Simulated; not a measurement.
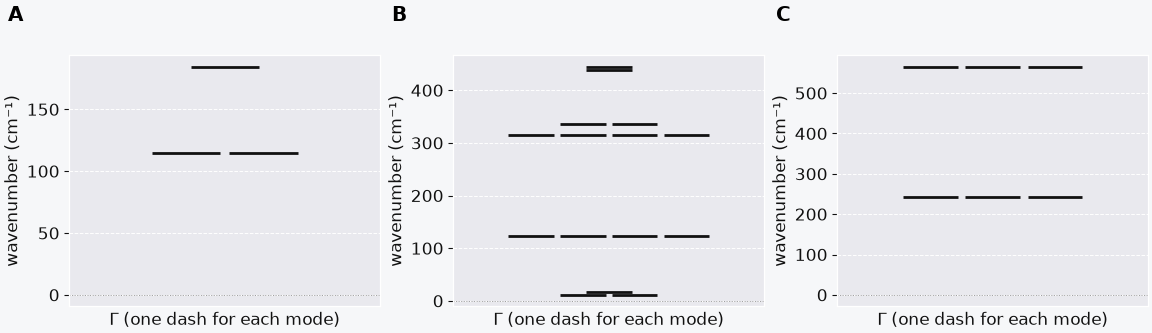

Each panel shows the zone-centre optical phonon frequencies (the three acoustic modes are left out) for one of these solids: GeS₂, P4_2/nmc (No. 137), 26.2 Å³/atom; Ti, P6_3/mmc (No. 194), 17.8 Å³/atom; ZrO₂, Fm-3m (No. 225), 10.9 Å³/atom.

Calculation: harmonic phonon frequencies at the zone centre with atoms at rest in the given cell, without the long-range term of polar modes, the three translations left out, imaginary frequencies are negative; plane waves with PAW datasets, Γ-centred k mesh. Level: PBE, no spin polarisation.

> Which panel belongs to which solid?

A is Ti (modes from 114.7 to 184.5 cm⁻¹); B is GeS₂ (modes from 11.4 to 444.9 cm⁻¹); C is ZrO₂ (modes from 242.7 to 565.6 cm⁻¹).

For GeS₂, limits of the calculation: response not fully shown to be converged on the k mesh; weakly bound, no dispersion correction.

For Ti, limits of the calculation: metal sensitive to the k mesh.

Cost: 3 timed runs behind this (PBE phonon) took 14 s to 3.5 min of wall time each, on 1 to 2 threads of various Intel Xeon processors. The hosts were shared, and the program was a development build.
